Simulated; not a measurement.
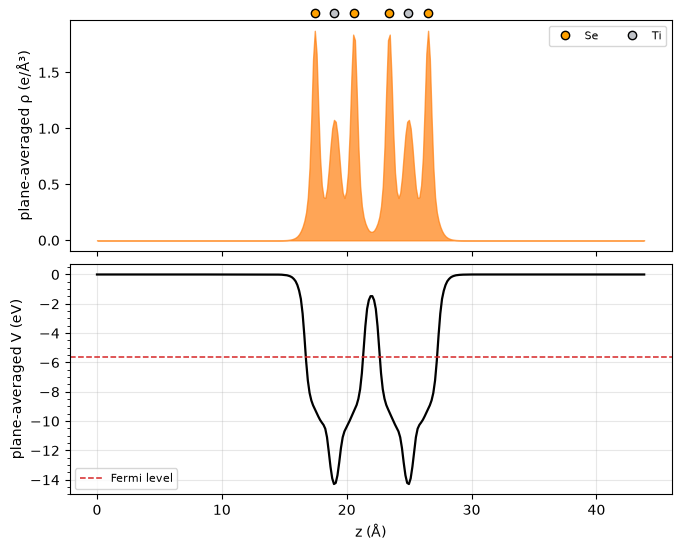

Figure. TiSe2 (slab). Plane average of the electrostatic potential (local pseudopotential plus Hartree) felt by an electron and of the valence charge density (pseudo) across the slab. Circles mark the heights of the atoms.

Not relaxed (largest force 0.5 eV/Å); computed without spin polarisation.

Theory: DFT LDA, scalar-relativistic, plane waves, PAW.

In a PAW calculation such maps are meaningful between the atoms, not at the nuclei.

### What is the work function?

The potential is flat in the vacuum, 5.62 eV above the Fermi level; this is the work function, the same on both faces.

### How thick is the slab, and how wide the vacuum?

The outermost nuclei are 9.1 Å apart, in 6 atomic planes; the rest of the cell's height, 34.9 Å, is vacuum.

Cost: the run behind this (6 atoms in its input) needed 35 s on 2 threads of Intel Xeon Platinum 8259CL (Skylake/Cascade Lake), with a peak memory of 0.96 GiB. The host was shared, so the time is rough. The program was a development build.
